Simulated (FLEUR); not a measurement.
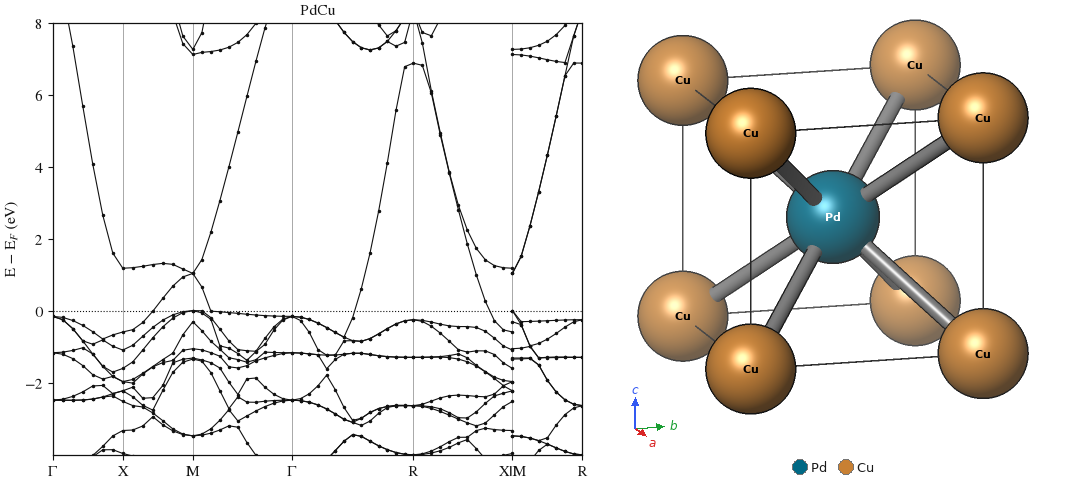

Band structure, beside the structure. Energies are counted from the Fermi level.

Structure: CsCl-type PdCu, space group Pm-3m, 2 atoms in the cell; cubic a = 2.988 Å.

Level of theory: r2SCAN, all-electron, no spin polarisation, no spin-orbit coupling, 9×9×9 k mesh, Fermi-Dirac smearing of 0.05 eV; code FLEUR.

Q: Metal, semiconductor or insulator?

A: A metal: bands cross the Fermi level along this path.

The meta-GGA is that of a development version, with a GGA for the radial functions and cores and without core tails. Bands are joined in order of energy, so crossings between the computed points show as kinks or gaps.

A run of the r2SCAN band structure behind this (2 atoms in its input) needed 49 s of wall time on one thread of Arm Neoverse V2. The host was shared with other jobs, which can slow a run.
